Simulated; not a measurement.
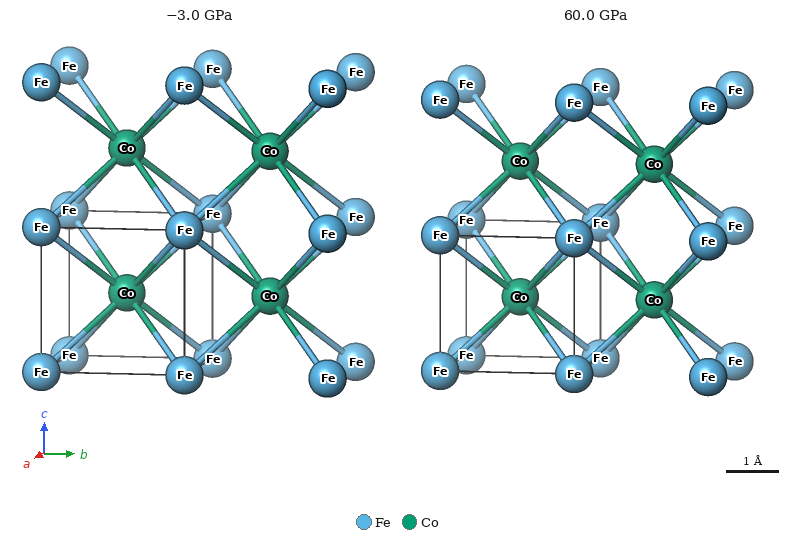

Crystalline FeCo (set up in Pm-3m), relaxed (cell and atoms) at several target pressures. The picture shows the first and the last member. A ball-and-stick model of the cell of the calculation, repeated 1 × 2 × 2 with one cell outlined, seen slightly off an axis.

Computed with an electronic-structure code: DFT PBEsol, scalar-relativistic, plane waves, PAW. Set-up: plane-wave cutoff 420 eV; k-point mesh 14 × 14 × 14 at −3.0 to 30.0, 16 × 16 × 16 at 60.0 GPa; occupations gaussian; smearing width 0.1 eV; collinear spin; cell and atoms relaxed; force threshold 0.008 eV/Å.

```
pressure (GPa)  volume (Å³/atom)  a (Å)
          −3.0            11.156  2.815
           0.0            11.002  2.802
           3.0                 ?      ?
           8.0            10.623  2.770
          15.0            10.349  2.746
          30.0             9.871  2.703
          60.0             9.166  2.637
```

One row is withheld. What does the calculation give there?

Answer. Murnaghan's form V = V₀(1 + B′P/B₀)^(−1/B′), with V₀ = 11.002 Å³ from the row at zero pressure, fits the other rows with B₀ = 215 GPa and B′ = 4.38 (largest miss 0.006 Å³). At 3.0 GPa it gives 11.002 × (1 + 4.38 × 3.0/215)^(−1/4.38) = 10.854 Å³ per atom. The calculation gives 10.850 Å³/atom (a = 2.789 Å). The estimate is 0.004 Å³/atom too high. From the first member to the last: Fe–Fe 2.815 → 2.637 Å, Co–Fe 2.438 → 2.284 Å.

The whole series:

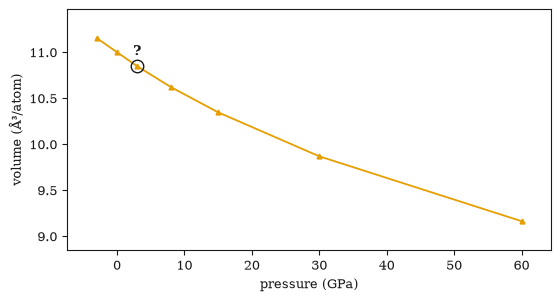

The cells carry a magnetic moment (4.6 to 4.1 μB per cell, summed over the sites, first to last member); only the order that this cell allows was tried.

Cost: 7 of the runs behind this (inputs of 2 atoms) took 21 to 37 s of wall time each (median 29 s), on one thread of Intel Xeon Platinum 8488C (Sapphire Rapids). For example: PBEsol cell relaxation, 37 s. Launch command: `dft run input.yaml --threads 1 --pin off --max-ram 2560MiB --backend cpu --events-out ev --progress --plain --runs-dir out`. The hosts were shared, and the program was a development build.
